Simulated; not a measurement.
Read the following structure.

```
CELL_PARAMETERS angstrom
3.01956 0.00000 0.00000
0.00000 4.27030 0.00000
0.00000 0.00000 3.01956
ATOMIC_POSITIONS crystal
Mg 0.00000 0.00000 0.00000
O 0.50000 0.00000 0.40633
Mg 0.50000 0.50000 0.50000
O 0.00000 0.50000 0.90633
```

Before looking at a picture, describe the arrangement of atoms.

It has the composition MgO. It belongs to space group Imm2 (No. 44) and has a body-centred orthorhombic lattice. In the cell are 2 Mg, 2 O, which makes 2 formula units. The Mg atoms are each bonded to six O in a distorted octahedral arrangement at 1.95 to 2.34 Å. The O atoms are each bonded to six Mg in a distorted octahedral arrangement at 1.95 to 2.34 Å. The bonds build a three-dimensional framework.

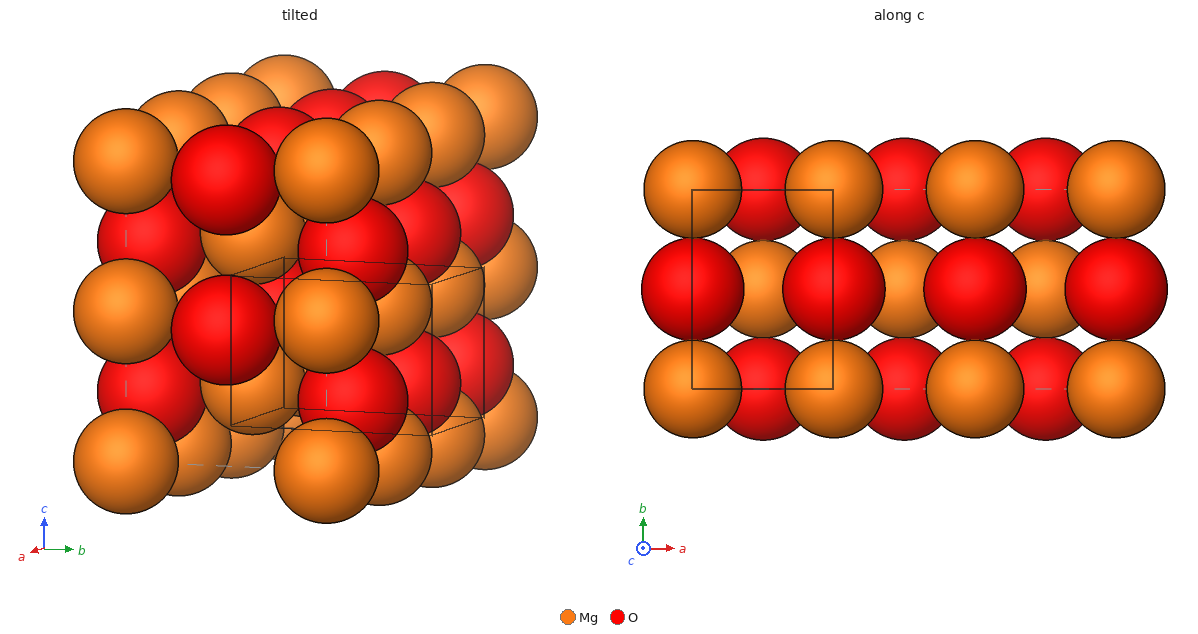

Shown here is a space-filling view of the crystal, taken slightly off an axis and along the c axis. A 3×1×2 array of cells is drawn; the conventional unit cell has the solid edges.

The model was built from a measured structure from the Crystallography Open Database. The cell was then strained or its atoms displaced on purpose. It went into a calculation with the program.

At this level of theory the run's own cell isn't at rest (force components up to 1.0 eV/Å), so its distances can differ from those at equilibrium, the more so the softer the solid.

Cost: the PBEsol single point behind this (2 atoms in its input) took 3.8 s on one thread of Arm Neoverse V2, with a peak memory of 0.31 GiB. Command: `dft run input.yaml --threads 1 --pin off --max-ram 2560MiB --backend cpu --events-out ev --progress --plain --runs-dir out`. The host was shared with other jobs. The program was a development build.
